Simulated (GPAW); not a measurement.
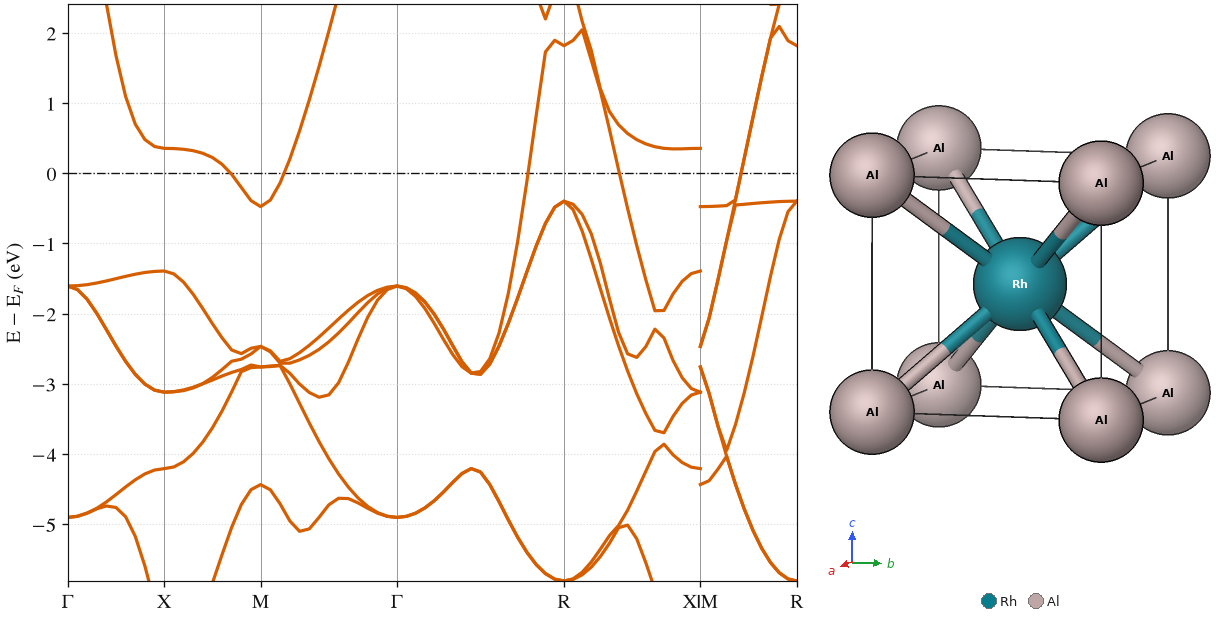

Band structure, beside the structure. Energies are counted from the Fermi level.

System: CsCl-type RhAl, space group Pm-3m (No. 221), 2 atoms in the cell.

```xyz
2
Lattice="2.9773 0.0000 0.0000 0.0000 2.9773 0.0000 0.0000 0.0000 2.9773" Properties=species:S:1:pos:R:3 pbc="T T T"
Rh    1.4887    1.4887    1.4887
Al    0.0000    0.0000    0.0000
```

Level of theory: PBEsol, PAW data sets generated in the run's folder for this functional, no spin polarisation, no spin-orbit coupling, 9×9×9 k mesh, 600 eV cutoff, Fermi-Dirac smearing of 0.05 eV; code GPAW.

**Is there a gap at the Fermi level?**

A metal: 2 bands cross the Fermi level along this path.

**Which levels at R lie nearest to the Fermi level?**

At R the nearest levels lie 0.40 eV below and 1.82 eV above the Fermi level.

**On which lines of the path do bands cross the Fermi level?**

Bands cross the Fermi level on X–M, M–Γ, Γ–R, R–X and M–R, and not on Γ–X.

The cell comes from a database of computed structures, and whether it is the stable form of this composition wasn't checked. Bands are joined in order of energy, so crossings between the computed points show as kinks or gaps.

The PBEsol band structure behind this (2 atoms in its input) took 33 s of wall time on one thread of Arm Neoverse V1. The host was shared with other jobs, which can slow a run.
